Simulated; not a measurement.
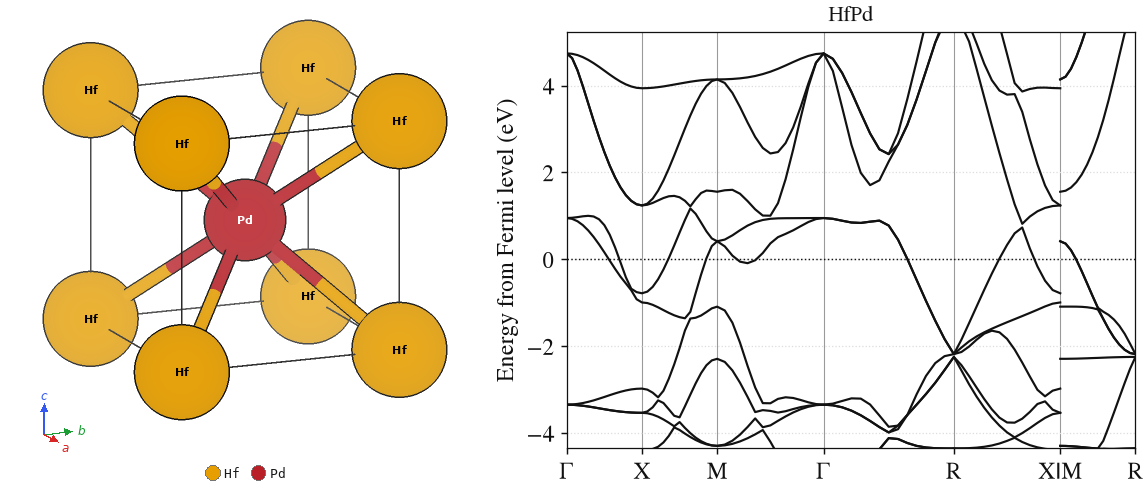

Band structure, beside the structure. Energies are counted from the Fermi level.

System: CsCl-type HfPd, space group Pm-3m, 2 atoms in the cell.

```cif
data_structure
_symmetry_space_group_name_H-M 'Pm-3m'
_symmetry_Int_Tables_number 221
_cell_length_a 3.3056
_cell_length_b 3.3056
_cell_length_c 3.3056
_cell_angle_alpha 90.000
_cell_angle_beta 90.000
_cell_angle_gamma 90.000
_cell_volume 36.12
loop_
_atom_site_label
_atom_site_type_symbol
_atom_site_symmetry_multiplicity
_atom_site_Wyckoff_symbol
_atom_site_fract_x
_atom_site_fract_y
_atom_site_fract_z
_atom_site_occupancy
Hf1 Hf 1 a 0.00000 0.00000 0.00000 1
Pd1 Pd 1 b 0.50000 0.50000 0.50000 1
```

r2SCAN, built-in PAW, no spin polarisation, no spin-orbit coupling, 8×8×8 k mesh, 500 eV cutoff, Fermi-Dirac smearing of 0.05 eV.

Metal, semiconductor or insulator?

A metal: 2 bands cross the Fermi level along this path.

On which lines of the path do bands cross the Fermi level?

Bands cross the Fermi level on every line of the path.

Which levels at Γ lie nearest to the Fermi level?

At Γ the nearest levels lie 3.35 eV below and 0.95 eV above the Fermi level.

Spin-orbit coupling is left out, which matters for Hf. The PAW data sets were made with another functional. The cell comes from a database of computed structures, and whether it is the stable form of this composition wasn't checked.

Cost: the r2SCAN band structure behind this (2 atoms in its input) took 2.2 s on 2 threads of AMD EPYC 9R45 (Zen 5), with a peak memory of 0.47 GiB. The command was `dft run input.yaml --threads 2 --pin off --max-ram 5632MiB --backend cpu --events-out ev --progress --plain --runs-dir out`. The host was shared, and the program was a development build.
